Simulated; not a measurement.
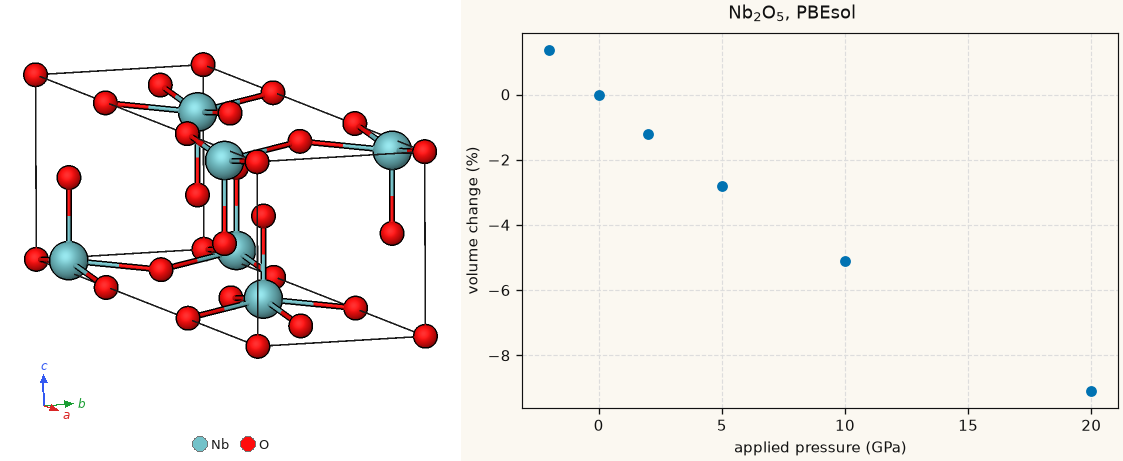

The figure shows the volume change against applied pressure for Nb₂O₅, space group C2/m (No. 12). The conventional cell is drawn beside the plot.

Cell as given: a = 6.712 Å, b = 6.712 Å, c = 3.958 Å, α = 90.63°, β = 90.63°, γ = 33.07°; 7 atoms.

Method: volume, enthalpy and cell of a crystal along a series of hydrostatic pressures at zero temperature, keeping its symmetry; changes are against the given cell; the k mesh follows the cell and the gap; plane waves with PAW datasets, Γ-centred k mesh. Level: PBEsol, no spin polarisation.

```tsv
setting	value
wave cutoff	420 eV
occupations	Gaussian
k mesh at zero pressure	8×8×8
smearing width at zero pressure	0.02 eV
```

How does the volume change vary with applied pressure?

It falls from 1.36 % at applied pressure −2 GPa to −9.08 % at 20 GPa.

Timing: 6 timed runs behind this (inputs of 7 atoms) took 42 s to 2.4 min of wall time each (median 57 s), on 2 threads of Intel Xeon 6975P-C (Granite Rapids) or Intel Xeon at 2.7 GHz. Among them: PBEsol cell relaxation, 2.4 min. The hosts were shared, and the program was a development build.
